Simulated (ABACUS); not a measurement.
Run report: Rb, geometry relaxation (part 3 of 3)

Rb (1 atom in the cell); Kohn-Sham DFT of a periodic cell, LDA-PW92, GBRV ultrasoft 1.5 LDA, no spin polarisation (ABACUS 3.10.1); cutoff 544.23 eV, 6×6×6 k-mesh, fermi-dirac of 0.05 eV. The structure derives from an entry of the Crystallography Open Database.

Geometry of the input (Å; fractional positions):
```
2.8025  2.8025  2.8025
-2.8025  2.8025  2.8025
-2.8025  -2.8025  2.8025
Rb 0.0000  0.0000  0.0000
```

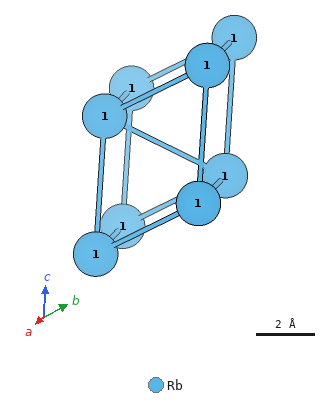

Fig. 1: The input geometry (ball-and-stick view of the cell of the calculation, seen slightly off an axis; atoms are numbered from 1 in the order of the input).

**Summary**

- outcome: converged
- space group (tolerance 0.01 Å): Im-3m (229)
- electrons treated: 9
- free energy: −724.7258 eV
- Fermi energy: 2.429 eV
- gap on the k-point mesh: none (metallic)
- pressure: −0.02 GPa
- final volume: 78.71 Å³
- largest force (length of the vector) at the end: under 0.001 eV/Å
- final cell: a = 4.676 Å, b = 4.676 Å, c = 4.676 Å, α = 70.53°, β = 109.47°, γ = 70.53°
- hardware: 4 threads of Intel Xeon (Granite Rapids), 16 GiB of memory available, shared host
